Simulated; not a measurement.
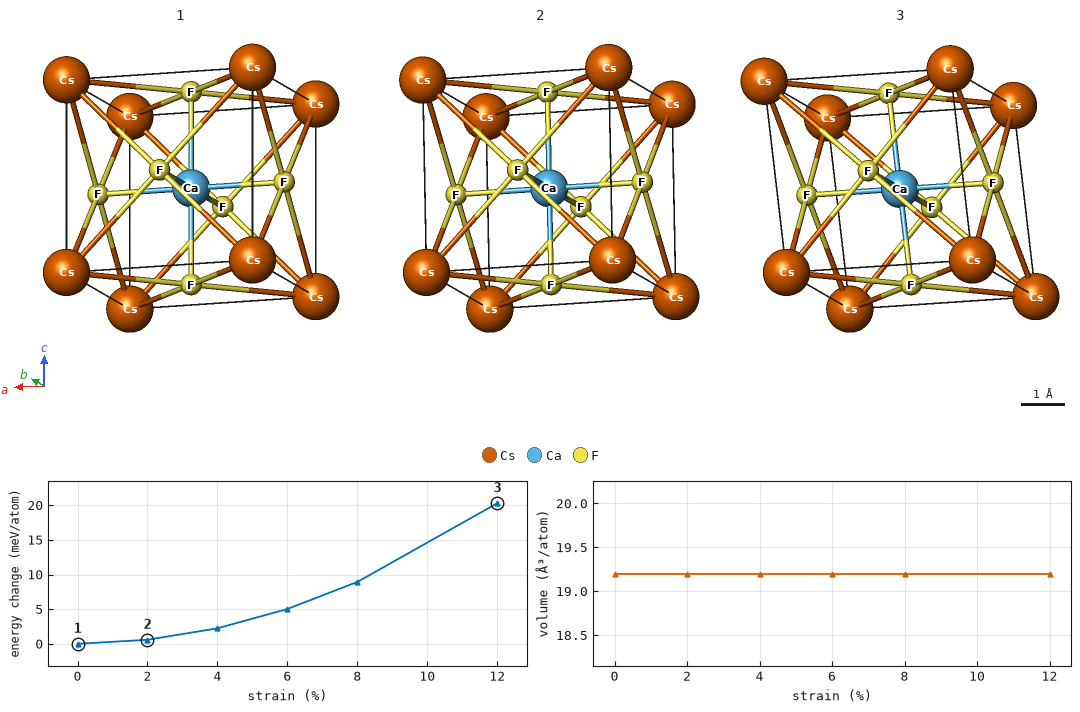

Members of a series of calculations on crystalline CsCaF3 (set up in Pm-3m), marked on the first curve. Style: ball-and-stick. Shown: the cell of the calculation, from a free direction.

All numbers below come from an electronic-structure code, DFT PBE, scalar-relativistic, plane waves, PAW. Set-up: plane-wave cutoff 420 eV; k-point mesh 6 × 6 × 6; occupations gaussian; smearing width 0.02 eV; no spin polarisation.

> Describe the series.

Shear of c along a, cell held, atoms relaxed. 1 (strain 0.0 %): energy change 0.0 meV/atom, volume 19.20 Å³ per atom. 2 (strain 2.0 %): energy change 0.6 meV/atom, volume 19.20 Å³ per atom. 3 (strain 12.0 %): energy change 20.3 meV/atom, volume 19.20 Å³ per atom. The rest compares 1 with 3. The drawn cell changes at constant volume: a = b unchanged at 4.579 Å, c 4.579 → 4.612 Å (+0.7 %), β 90.0° → 83.2°. Among the bonded contacts that change: Cs–F 3.238 → 3.050 to 3.438 Å, Ca–F 2.290 → 2.290 to 2.306 Å.

Time and hardware: 6 of the runs behind this (PBE single point; inputs of 5 atoms) needed 2.1 to 9.2 s of wall time each (median 6.9 s), on one thread of Intel Xeon Platinum 8375C (Ice Lake). The hosts were shared with other jobs. The program was a development build.
